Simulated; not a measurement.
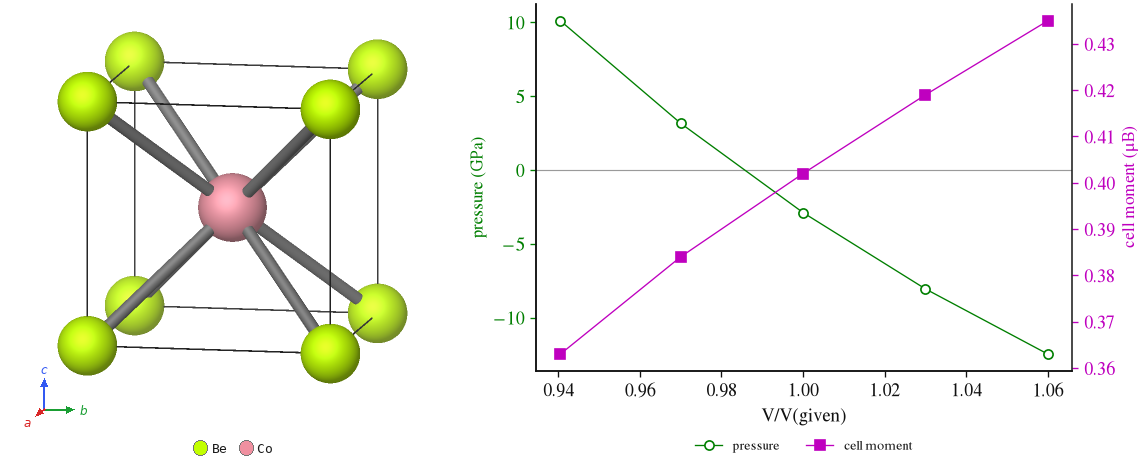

Figure. Pressure and cell moment against V/V(given) for BeCo, space group Pm-3m (No. 221). The conventional cell is drawn beside the plot.

V(given) is 8.85 Å³/atom.

The pressure falls from 10.1 GPa at V/V(given) 0.941 to −12.5 GPa at 1.060, and changes sign near 0.986. The cell moment rises from 0.363 μB at V/V(given) 0.941 to 0.435 μB at 1.060. The volume at zero pressure from a fit of the pressures is 8.72 Å³/atom. The bulk modulus from that fit is 199 GPa.

Computed with an electronic-structure code: periodic Kohn-Sham DFT of a crystal at fixed atoms, scaled to the stated factor times the given cell; pressure positive in compression. Level: PBE, collinear spin. The state reached is ferromagnetic.

- method: frozen-core PAW
- relativity: scalar
- k mesh: 16×16×16
- occupations: Fermi–Dirac
- smearing width: 0.05 eV
- wave cutoff: 420 eV
- PAW set: soft_2

Cell as given: a = 2.606 Å, b = 2.606 Å, c = 2.606 Å, α = 90.00°, β = 90.00°, γ = 90.00°; 2 atoms.

Limits of the calculation: the moment on Co can depend on the start.

Cost: 5 timed runs behind this (inputs of 2 atoms) took 8.3 to 18 s of wall time each (median 8.7 s), on one thread (processor not recorded). The program was a development build.
